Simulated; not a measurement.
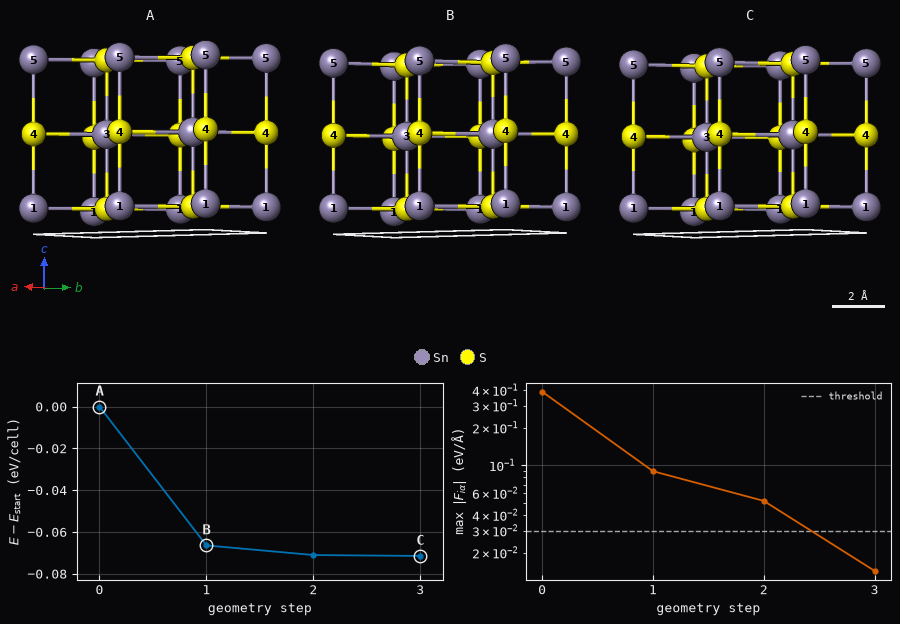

Frames of a constrained relaxation of a slab of composition SnS (cut from the Fm-3m phase), marked on the history of the run. Style: ball-and-stick. Shown: the 1 × 2 repeat of the cell, outlined in the plane, without the vacuum, from a free direction.

Case: clean slab, lower half held. The slab is the (1 0 0) face of SnS. 2 atoms are held fixed.

Method: DFT PBEsol, scalar-relativistic, plane waves, PAW. Settings: plane-wave cutoff 420 eV; k-point mesh 7 × 7 × 1; occupations gaussian; smearing width 0.05 eV; no spin polarisation; dipole correction; atoms relaxed in a fixed cell; force threshold 0.03 eV/Å; at most 70 steps.

Question: What happens along the run?

Answer: The largest move is that of an S atom, 0.24 Å along the normal (−c). By element the largest moves are S 0.24 Å, Sn 0.20 Å. The lattice vectors keep their values. Some distances before and after: S–Sn 2.870 → 2.741 Å, S–Sn 2.870 → 2.762 Å. After 3 geometry steps the energy has fallen by 71.4 meV per cell of the calculation. The largest force component left free by the constraints goes from 0.39 to 0.014 eV/Å. Cost: 15 s on 2 threads of Intel(R) Xeon(R) 6975P-C (Granite Rapids), on a shared host, peak memory 0.61 GiB. From step 0 to 1: an S atom moves most (0.20 Å), energy −66.4 meV per cell of the calculation. From step 1 to 3: a Sn atom moves most (0.06 Å), energy −5.0 meV per cell of the calculation.
